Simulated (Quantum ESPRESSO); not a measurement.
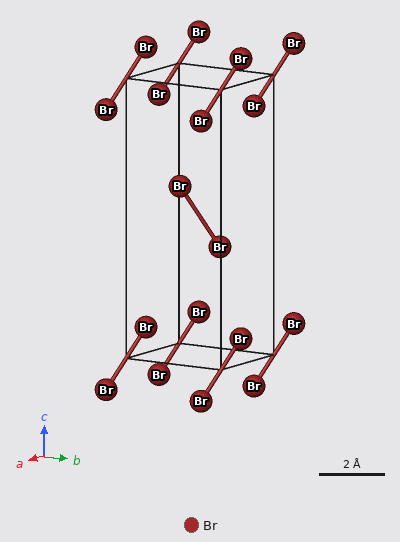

Figure 1. The input geometry (ball-and-stick view of the cell of the calculation, seen slightly off an axis). An atom can appear more than once, as a periodic image. Near neighbours in the periodic cell (some may lie outside the picture): Br has 1 Br at 2.29 Å.

Run report: Br, band-structure run (part 1 of 2)

System: Br (Cmce, 4 atoms in the cell).
Method: Kohn-Sham DFT of a periodic cell, PBEsol, GBRV 1.5 PBEsol, no spin polarisation (Quantum ESPRESSO 7.5).

The structure derives from an entry of the Crystallography Open Database.

### What the program printed
```
This program is part of the open-source Quantum ESPRESSO suite
     for quantum simulation of materials; please cite
         "P. Giannozzi et al., J. Phys.:Condens. Matter 21 395502 (2009);
         "P. Giannozzi et al., J. Phys.:Condens. Matter 29 465901 (2017);
         "P. Giannozzi et al., J. Chem. Phys. 152 154105 (2020);
          URL
     in publications or presentations arising from this work. More details at

     Message from routine setup:
     using ibrav=0 with symmetry is DISCOURAGED, use correct ibrav instead

     K-points division:     npool     =       2
     Subspace diagonalization in iterative solution of the eigenvalue problem:
     a serial algorithm will be used

     G-vector sticks info
     --------------------
     sticks:   dense  smooth     PW     G-vecs:    dense   smooth      PW
     Sum        1605     805    237               105879    37463    6091

     Using Slab Decomposition

     bravais-lattice index     =            0
     lattice parameter (alat)  =       8.0000  a.u.
     unit-cell volume          =     917.4552 (a.u.)^3
     number of atoms/cell      =            4
     number of atomic types    =            1
     number of electrons       =        28.00
     number of Kohn-Sham states=           21
     kinetic-energy cutoff     =      45.0000  Ry
     charge density cutoff     =     360.0000  Ry
     scf convergence threshold =      8.0E-10
     mixing beta               =       0.5000
     number of iterations used =            8  plain     mixing
     Exchange-correlation= SLA  PW   PSX  PSC
                           (   1   4  10   8   0   0   0)

     celldm(1)=   8.000000  celldm(2)=   0.000000  celldm(3)=   0.000000
     celldm(4)=   0.000000  celldm(5)=   0.000000  celldm(6)=   0.000000

     crystal axes: (cart. coord. in units of alat)
               a(1) = (   0.794453  -0.548623   0.000000 )
               a(2) = (   0.794453   0.548623   0.000000 )
               a(3) = (   0.000000   0.000000   2.055620 )

     reciprocal axes: (cart. coord. in units 2 pi/alat)
               b(1) = (  0.629364 -0.911373  0.000000 )
               b(2) = (  0.629364  0.911373 -0.000000 )
               b(3) = ( -0.000000  0.000000  0.486471 )

     PseudoPot. # 1 for Br read from file:
     br_pbesol_v1.4.uspp.F.UPF
     Pseudo is Ultrasoft + core correction, Zval =  7.0
     Generated by new atomic code, or converted to UPF format
     Using radial grid of  879 points,  6 beta functions with:
                l(1) =   0
                l(2) =   0
                l(3) =   1
                l(4) =   1
                l(5) =   2
                l(6) =   2
     Q(r) pseudized with  8 coefficients,  rinner =    1.200   1.200   1.200
                                                       1.200   1.200

     atomic species   valence    mass     pseudopotential
     Br                7.00    79.90400     Br( 1.00)

      8 Sym. Ops., with inversion, found ( 4 have fractional translation)

   Cartesian axes

     site n.     atom                  positions (alat units)
         1        Br     tau(   1) = (   0.7944527   0.1480185   0.8018975  )
         2        Br     tau(   2) = (   0.7944527   0.4006045   1.8297078  )
         3        Br     tau(   3) = (   0.7944527  -0.1480185   1.2537229  )
         4        Br     tau(   4) = (   0.7944527  -0.4006045   0.2259127  )

     number of k points=    32  Fermi-Dirac smearing, width (Ry)=  0.0037
                       cart. coord. in units 2pi/alat
        k(    1) = (   0.0000000   0.0000000   0.0000000), wk =   0.0136054
        k(    2) = (   0.0000000   0.0000000   0.1621570), wk =   0.0272109
        k(    3) = (   0.0899092   0.1301961   0.0000000), wk =   0.0544218
        k(    4) = (   0.0899092   0.1301961   0.1621570), wk =   0.1088435
        k(    5) = (   0.1798183   0.2603922   0.0000000), wk =   0.0544218
        k(    6) = (   0.1798183   0.2603922   0.1621570), wk =   0.1088435
        k(    7) = (   0.2697275   0.3905883   0.0000000), wk =   0.0544218
        k(    8) = (   0.2697275   0.3905883   0.1621570), wk =   0.1088435
        k(    9) = (   0.1798183  -0.0000000   0.0000000), wk =   0.0272109
        k(   10) = (   0.1798183  -0.0000000   0.1621570), wk =   0.0544218
        k(   11) = (   0.2697275   0.1301961   0.0000000), wk =   0.0544218
        k(   12) = (   0.2697275   0.1301961   0.1621570), wk =   0.1088435
        k(   13) = (   0.3596366   0.2603922   0.0000000), wk =   0.0544218
        k(   14) = (   0.3596366   0.2603922   0.1621570), wk =   0.1088435
        k(   15) = (  -0.1798183  -0.5207844   0.0000000), wk =   0.0544218
        k(   16) = (  -0.1798183  -0.5207844   0.1621570), wk =   0.1088435
        k(   17) = (  -0.0899092  -0.3905883   0.0000000), wk =   0.0544218
        k(   18) = (  -0.0899092  -0.3905883   0.1621570), wk =   0.1088435
        k(   19) = (  -0.0000000  -0.2603922   0.0000000), wk =   0.0272109
        k(   20) = (  -0.0000000  -0.2603922   0.1621570), wk =   0.0544218
        k(   21) = (   0.3596366  -0.0000000   0.0000000), wk =   0.0272109
        k(   22) = (   0.3596366  -0.0000000   0.1621570), wk =   0.0544218
        k(   23) = (   0.4495458   0.1301961   0.0000000), wk =   0.0544218
        k(   24) = (   0.4495458   0.1301961   0.1621570), wk =   0.1088435
        k(   25) = (  -0.0899092  -0.6509806   0.0000000), wk =   0.0544218
        k(   26) = (  -0.0899092  -0.6509806   0.1621570), wk =   0.1088435
        k(   27) = (  -0.0000000  -0.5207844   0.0000000), wk =   0.0272109
        k(   28) = (  -0.0000000  -0.5207844   0.1621570), wk =   0.0544218
        k(   29) = (   0.5394550  -0.0000000   0.0000000), wk =   0.0272109
        k(   30) = (   0.5394550  -0.0000000   0.1621570), wk =   0.0544218
        k(   31) = (  -0.0000000  -0.7811767   0.0000000), wk =   0.0272109
        k(   32) = (  -0.0000000  -0.7811767   0.1621570), wk =   0.0544218

     Dense  grid:   105879 G-vectors     FFT dimensions: (  48,  48, 100)

     Smooth grid:    37463 G-vectors     FFT dimensions: (  36,  36,  72)

     Initial potential from superposition of free atoms

     starting charge      27.9999, renormalised to      28.0000
     Starting wfcs are   16 randomized atomic wfcs +    5 random wfcs

     Self-consistent Calculation

     iteration #  1     ecut=    45.00 Ry     beta= 0.50
     Davidson diagonalization with overlap
     ethr =  1.00E-02,  avg # of iterations =  9.7

     Threshold (ethr) on eigenvalues was too large:
     Diagonalizing with lowered threshold

     Davidson diagonalization with overlap
     ethr =  3.73E-04,  avg # of iterations =  4.7

     total energy              =    -162.01708109 Ry
     estimated scf accuracy    <       0.08556406 Ry

     iteration #  2     ecut=    45.00 Ry     beta= 0.50
     Davidson diagonalization with overlap
     ethr =  3.06E-04,  avg # of iterations =  1.9

     total energy              =    -162.01516599 Ry
     estimated scf accuracy    <       0.01566910 Ry

     iteration #  3     ecut=    45.00 Ry     beta= 0.50
     Davidson diagonalization with overlap
     c_bands:  1 eigenvalues not converged
     ethr =  5.60E-05,  avg # of iterations = 13.1

     total energy              =    -162.02493136 Ry
     estimated scf accuracy    <       0.00241073 Ry

     iteration #  4     ecut=    45.00 Ry     beta= 0.50
     Davidson diagonalization with overlap
     c_bands:  1 eigenvalues not converged
     c_bands:  1 eigenvalues not converged
     c_bands:  1 eigenvalues not converged
     ethr =  8.61E-06,  avg # of iterations = 11.5

     total energy              =    -162.02544226 Ry
     estimated scf accuracy    <       0.00170758 Ry

     iteration #  5     ecut=    45.00 Ry     beta= 0.50
     Davidson diagonalization with overlap
     ethr =  6.10E-06,  avg # of iterations =  4.2

     total energy              =    -162.02581419 Ry
     estimated scf accuracy    <       0.00079186 Ry

     iteration #  6     ecut=    45.00 Ry     beta= 0.50
     Davidson diagonalization with overlap
     ethr =  2.83E-06,  avg # of iterations =  3.0

     total energy              =    -162.02580957 Ry
     estimated scf accuracy    <       0.00011501 Ry

     iteration #  7     ecut=    45.00 Ry     beta= 0.50
     Davidson diagonalization with overlap
     ethr =  4.11E-07,  avg # of iterations =  5.6

     total energy              =    -162.02588847 Ry
     estimated scf accuracy    <       0.00000441 Ry

     iteration #  8     ecut=    45.00 Ry     beta= 0.50
     Davidson diagonalization with overlap
     ethr =  1.58E-08,  avg # of iterations = 10.7

     total energy              =    -162.02590526 Ry
     estimated scf accuracy    <       0.00000489 Ry

     iteration #  9     ecut=    45.00 Ry     beta= 0.50
     Davidson diagonalization with overlap
     ethr =  1.58E-08,  avg # of iterations =  1.8

     total energy              =    -162.02590470 Ry
     estimated scf accuracy    <       0.00000236 Ry

     iteration # 10     ecut=    45.00 Ry     beta= 0.50
     Davidson diagonalization with overlap
     ethr =  8.42E-09,  avg # of iterations =  4.3

     total energy              =    -162.02590696 Ry
     estimated scf accuracy    <       0.00000509 Ry

     iteration # 11     ecut=    45.00 Ry     beta= 0.50
     Davidson diagonalization with overlap
     ethr =  8.42E-09,  avg # of iterations =  1.6

     total energy              =    -162.02590342 Ry
     estimated scf accuracy    <       0.00000533 Ry

     iteration # 12     ecut=    45.00 Ry     beta= 0.50
     Davidson diagonalization with overlap
     ethr =  8.42E-09,  avg # of iterations =  4.0

     total energy              =    -162.02590489 Ry
     estimated scf accuracy    <       0.00000010 Ry

     iteration # 13     ecut=    45.00 Ry     beta= 0.50
     Davidson diagonalization with overlap
     ethr =  3.66E-10,  avg # of iterations =  6.1

     total energy              =    -162.02590503 Ry
     estimated scf accuracy    <       0.00000029 Ry

     iteration # 14     ecut=    45.00 Ry     beta= 0.50
     Davidson diagonalization with overlap
     ethr =  3.66E-10,  avg # of iterations =  1.9

     total energy              =    -162.02590497 Ry
     estimated scf accuracy    <       0.00000011 Ry

     iteration # 15     ecut=    45.00 Ry     beta= 0.50
     Davidson diagonalization with overlap
     ethr =  3.66E-10,  avg # of iterations =  3.2

     End of self-consistent calculation

          k = 0.0000 0.0000 0.0000 (  4699 PWs)   bands (ev):

   -14.5061 -14.1910 -11.6640 -10.9916  -3.5092  -2.4995  -0.7206  -0.7069
    -0.2216  -0.1821   0.5088   1.0998   1.3889   1.4325   3.2767   4.0377
     7.2453   7.9720   8.7007  10.3447  10.3450

          k = 0.0000 0.0000 0.1622 (  4691 PWs)   bands (ev):

   -14.4371 -14.2811 -11.4899 -11.1557  -3.3027  -2.8209  -0.5658  -0.4979
    -0.2117  -0.1920   0.5017   0.8451   1.3996   1.4214   3.3478   3.7151
     7.6847   8.0959   9.1772   9.9935  10.3197

          k = 0.0899 0.1302 0.0000 (  4697 PWs)   bands (ev):

   -14.4643 -14.1774 -11.6316 -11.0287  -3.5102  -2.5907  -0.9656  -0.8907
    -0.3571  -0.3285   0.7211   1.1827   1.3183   1.3649   3.2782   3.9884
     7.7146   8.2649   9.1011  10.1182  10.2789

          k = 0.0899 0.1302 0.1622 (  4680 PWs)   bands (ev):

   -14.4007 -14.2584 -11.4758 -11.1758  -3.3193  -2.8743  -0.9111  -0.6996
    -0.3302  -0.3230   0.6467   0.9805   1.3375   1.3610   3.4381   3.7995
     7.9283   8.3307   9.4979   9.9391  10.4732

          k = 0.1798 0.2604 0.0000 (  4676 PWs)   bands (ev):

   -14.3586 -14.1551 -11.5431 -11.1309  -3.5078  -2.8647  -1.3512  -1.2033
    -0.5185  -0.4776   0.8405   0.9725   1.1866   1.3091   3.5220   3.9613
     8.5125   8.7136   9.6797   9.7039  10.4963

          k = 0.1798 0.2604 0.1622 (  4674 PWs)   bands (ev):

   -14.3119 -14.2105 -11.4378 -11.2322  -3.3396  -2.9942  -1.5015  -1.2149
    -0.4995  -0.4589   0.7927   1.0874   1.2493   1.3223   3.5944   3.8571
     8.5560   8.7385   9.6554   9.8967  10.5492

          k = 0.2697 0.3906 0.0000 (  4677 PWs)   bands (ev):

   -14.2408 -14.1666 -11.4170 -11.2716  -3.4392  -3.2116  -1.4984  -1.4248
    -0.5615  -0.5411   0.6760   0.6776   1.1934   1.2505   3.8537   3.9836
     8.4926   8.5069  10.2574  10.7076  10.9446

          k = 0.2697 0.3906 0.1622 (  4669 PWs)   bands (ev):

   -14.2227 -14.1856 -11.3813 -11.3086  -3.2895  -3.1446  -1.8108  -1.6665
    -0.5943  -0.5711   0.8535   0.9387   1.3115   1.4179   3.6783   3.8080
     8.6913   8.7126   9.9718  10.1642  10.9938

          k = 0.1798-0.0000 0.0000 (  4695 PWs)   bands (ev):

   -14.4645 -14.1620 -11.6309 -10.9932  -3.4777  -2.5475  -0.8039  -0.8037
    -0.6781  -0.5537   0.5940   1.1057   1.2171   1.3983   3.3232   3.9748
     7.9570   8.3806   8.8686  10.1636  10.8609

          k = 0.1798-0.0000 0.1622 (  4685 PWs)   bands (ev):

   -14.3979 -14.2481 -11.4657 -11.1485  -3.2904  -2.8469  -0.7035  -0.6633
    -0.5936  -0.4926   0.5045   0.8174   1.3024   1.3897   3.3975   3.7181
     8.2984   8.5607   9.3711   9.9851  10.7075

          k = 0.2697 0.1302 0.0000 (  4674 PWs)   bands (ev):

   -14.3937 -14.1312 -11.5748 -11.0353  -3.4584  -2.6800  -1.2463  -1.2054
    -0.8024  -0.5861   0.6800   0.9489   1.1769   1.3529   3.3644   3.8887
     8.7667   8.9190   9.2503   9.7703  10.2568

          k = 0.2697 0.1302 0.1622 (  4674 PWs)   bands (ev):

   -14.3349 -14.2046 -11.4354 -11.1668  -3.2977  -2.9169  -1.2456  -1.1351
    -0.6183  -0.5963   0.5400   0.9000   1.1605   1.3312   3.4816   3.7511
     8.8889   9.1064   9.6404   9.7695  10.4994

          k = 0.3596 0.2604 0.0000 (  4669 PWs)   bands (ev):

   -14.2893 -14.1206 -11.4823 -11.1504  -3.4422  -2.9814  -1.5160  -1.4998
    -0.8652  -0.6286   0.6879   0.6959   1.1823   1.3269   3.5701   3.8716
     8.8365   9.1792   9.7305  10.4284  10.8896

          k = 0.3596 0.2604 0.1622 (  4678 PWs)   bands (ev):

   -14.2499 -14.1658 -11.3978 -11.2321  -3.3029  -3.0390  -1.7111  -1.5210
    -0.7997  -0.7103   0.6471   1.0057   1.1228   1.3502   3.5900   3.7878
     8.9958   9.2937   9.9774  10.1595  10.3026

          k =-0.1798-0.5208 0.0000 (  4681 PWs)   bands (ev):

   -14.2032 -14.1672 -11.3690 -11.3038  -3.3393  -3.2989  -1.5204  -1.4281
    -0.8847  -0.6603   0.6200   0.6294   1.0769   1.3608   3.8745   3.9281
     8.7864   9.1330  10.1702  11.3528  11.3574

          k =-0.1798-0.5208 0.1622 (  4671 PWs)   bands (ev):

   -14.1941 -14.1761 -11.3536 -11.3210  -3.2313  -3.1855  -1.7601  -1.6919
    -0.9339  -0.7939   0.8060   1.0188   1.2613   1.3947   3.6857   3.7678
     8.9429   9.2552  10.1751  10.8077  10.9933

          k =-0.0899-0.3906 0.0000 (  4679 PWs)   bands (ev):

   -14.2715 -14.1671 -11.4536 -11.2438  -3.4779  -3.1000  -1.3127  -1.1976
    -0.8815  -0.6225   0.7798   0.8122   1.0159   1.3970   3.8028   4.0198
     9.0417   9.0637  10.0100  10.4150  11.0559

          k =-0.0899-0.3906 0.1622 (  4667 PWs)   bands (ev):

   -14.2463 -14.1942 -11.4014 -11.2966  -3.3120  -3.0904  -1.6057  -1.4140
    -0.8731  -0.7185   0.9980   1.0641   1.3018   1.3728   3.6681   3.8408
     9.0385   9.1170  10.0663  10.4914  10.8009

          k =-0.0000-0.2604 0.0000 (  4663 PWs)   bands (ev):

   -14.3891 -14.1706 -11.5695 -11.1218  -3.5258  -2.8033  -1.1309  -1.0335
    -0.6207  -0.4366   0.9252   1.0977   1.1301   1.4184   3.4511   4.0002
     8.2554   8.8580   9.7250  10.0312  10.5793

          k =-0.0000-0.2604 0.1622 (  4674 PWs)   bands (ev):

   -14.3392 -14.2305 -11.4549 -11.2317  -3.3461  -2.9682  -1.2894  -0.9709
    -0.5788  -0.4873   0.8805   1.2051   1.2608   1.3487   3.5736   3.8835
     8.2795   8.6431   9.9973  10.3060  10.5338
```

Run time: the PBEsol band structure behind this (4 atoms in its input) needed 2 min of wall time on 2 MPI ranks of Intel Xeon 6975P-C (Granite Rapids). The host was shared, so the time is rough.
